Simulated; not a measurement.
```cif
data_structure
_symmetry_space_group_name_H-M 'P 1'
_symmetry_Int_Tables_number 1
_cell_length_a 4.6660
_cell_length_b 4.6660
_cell_length_c 4.6660
_cell_angle_alpha 90.000
_cell_angle_beta 90.000
_cell_angle_gamma 90.000
_cell_volume 101.59
loop_
_atom_site_label
_atom_site_type_symbol
_atom_site_fract_x
_atom_site_fract_y
_atom_site_fract_z
_atom_site_occupancy
Y1 Y 0.00000 0.00000 0.00000 1
Sn1 Sn 0.00000 0.50000 0.50000 1
Sn2 Sn 0.50000 0.00000 0.50000 1
Sn3 Sn 0.50000 0.50000 0.00000 1
```

Space group Pm-3m; the calculation finds a residual pressure of about 2 GPa at this fixed cell.

These are results of DFT PBE, scalar-relativistic, plane waves, PAW, not measurements.

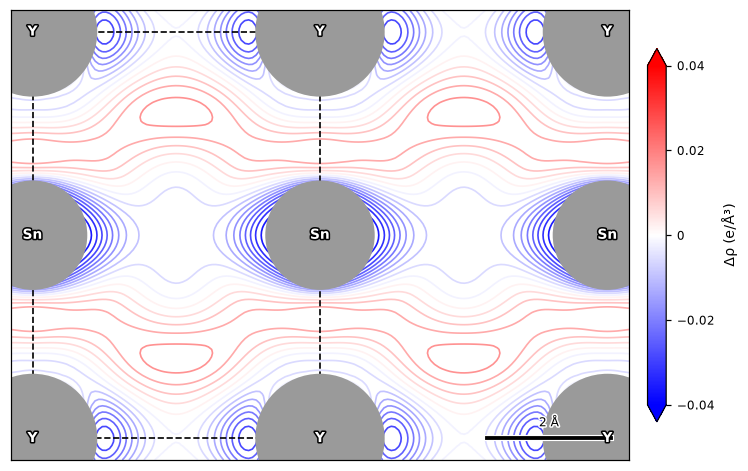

YSn₃. Deformation density (self-consistent density less superposed neutral spherical atoms): a map on the (101) plane of the conventional cell, with grey discs over the atomic cores. Cores are masked to 1.0 Å (Y) and 0.9 Å (Sn).

The plotted fields are those of the smooth pseudo-waves, so they aren't physical inside the PAW spheres.

Q: Describe the bonding charge.

A: Sn–Sn (3.30 Å): Δρ is +0.015 e/Å³ at the midpoint (this contact isn't in the plane drawn).
- Sn–Y (3.30 Å): Δρ is +0.010 e/Å³ at the midpoint.
- Over the whole cell, outside the masked cores, the largest gain, 0.019 e/Å³, lies 1.7 Å from a tin nucleus, and the largest loss lies at the edge of the masked core of Sn.
- In all about 0.15 e an atom is rearranged against the free atoms.

The run behind this (4 atoms in its input) took 28 s (wall time) on one thread of Arm Neoverse N1, with a peak memory of 0.38 GiB. Command: `dft run input.yaml --threads 1 --pin off --max-ram 2560MiB --backend cpu --events-out ev --progress --plain --runs-dir out`. The host was shared, so the time is rough. The program was a development build.
